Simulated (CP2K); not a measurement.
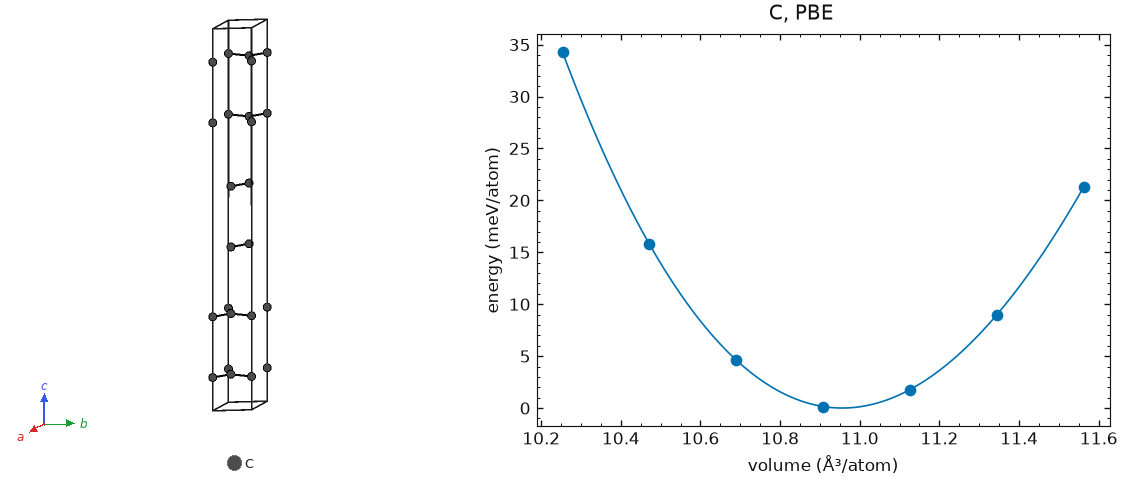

The figure shows the energy against volume for C, space group R-3m (No. 166). The conventional cell is drawn beside the plot.

Structure:
```yaml
crystal:
  lattice:
    - [8.40413, 0.00000, 0.00000]
    - [8.04222, 2.43968, 0.00000]
    - [8.04222, 1.19300, 2.12810]
  atoms:
    - { symbol: C, position: [0.08717, 0.08717, 0.08717] }
    - { symbol: C, position: [0.75385, 0.75385, 0.75385] }
    - { symbol: C, position: [0.24615, 0.24615, 0.24615] }
    - { symbol: C, position: [0.91283, 0.91283, 0.91283] }
```

Method: DFT in Gaussian orbitals with a plane-wave density, no spin polarisation; energies at scaled volumes of the given cell, shape and fractions fixed, counted from the fit's minimum, third-order Birch-Murnaghan fit (CP2K 2026.2). Level: PBE.

k mesh 12×12×12; occupations Fermi–Dirac; smearing width 0.05 eV; potentials GTH PBE with UZH TZVP basis; density cutoff 6123 eV; program settings ngrids 5, basis sets C TZVP-MOLOPT-PBE-GTH-q4, cutoff ry 450 Ry, rel cutoff ry 60 Ry.

From this curve and the settings, what does the calculation give for the pressure at the same points?

The pressure falls from 16.44 GPa at volume 10.25 Å³/atom to −10.80 GPa at 11.56 Å³/atom, and changes sign near 10.96 Å³/atom.

```
volume (Å³/atom)  pressure (GPa)
           10.25           16.44
           10.47           10.81
           10.69            5.67
           10.91            0.98
           11.13           -3.31
           11.34           -7.22
           11.56          -10.80
```

Note: the atomic fractions, and in a volume scan the shape, are frozen while scaling, which makes layered, chain and framework solids too stiff.

Timing: the PBE equation of state behind this (4 atoms in its input) took 27 min of wall time on one thread of Arm Neoverse V1. The host was shared with other jobs, which can slow a run.
